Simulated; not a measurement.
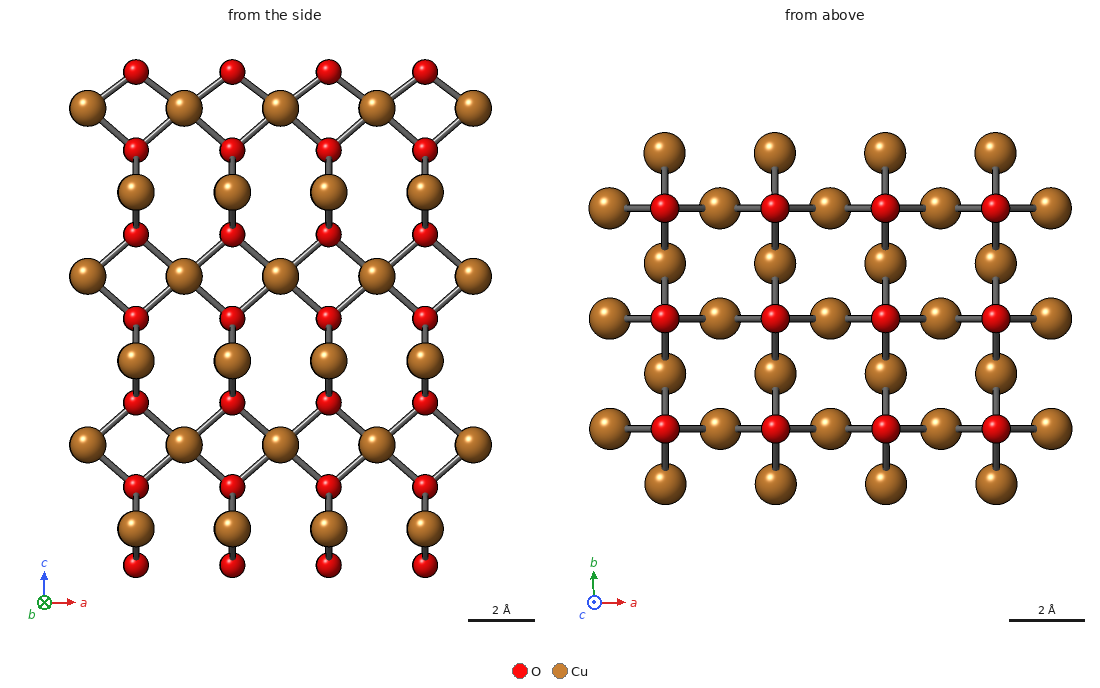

A ball-and-stick picture of a periodic slab, seen from the side and from above. The surface normal points up in side views; the vacuum is left out. 4×3 cells are drawn in the plane, with atoms at the edges repeated.

The cell holds 6 Cu, 7 O. The slab was cut from bulk CuO (Cccm).

Q: How is each face terminated?

A: The top face ends in O, the bottom face in O. The two faces are alike.

Q: Estimate the thickness.

A: About 15 Å from the lowest to the highest atom.

Q: State the number of planes and their content from above.

A: 13 planes: O / Cu / O / Cu / O / Cu / O / Cu / O / Cu / O / Cu / O.

Q: Name the surface by its Miller indices.

A: (0 0 1).

Provenance: a structure based on an entry of the Materials Project, from which, or from its relaxed cell, a slab was cut. The atoms were relaxed in a fixed cell with DFT PBE, scalar-relativistic, plane waves, PAW.

Timing: the PBE relaxation behind this (13 atoms in its input) took 6.7 min of wall time on 2 threads of Intel Xeon at 2.6 GHz (Ice Lake), with a peak memory of 1.5 GiB. The host was shared, and the program was a development build.
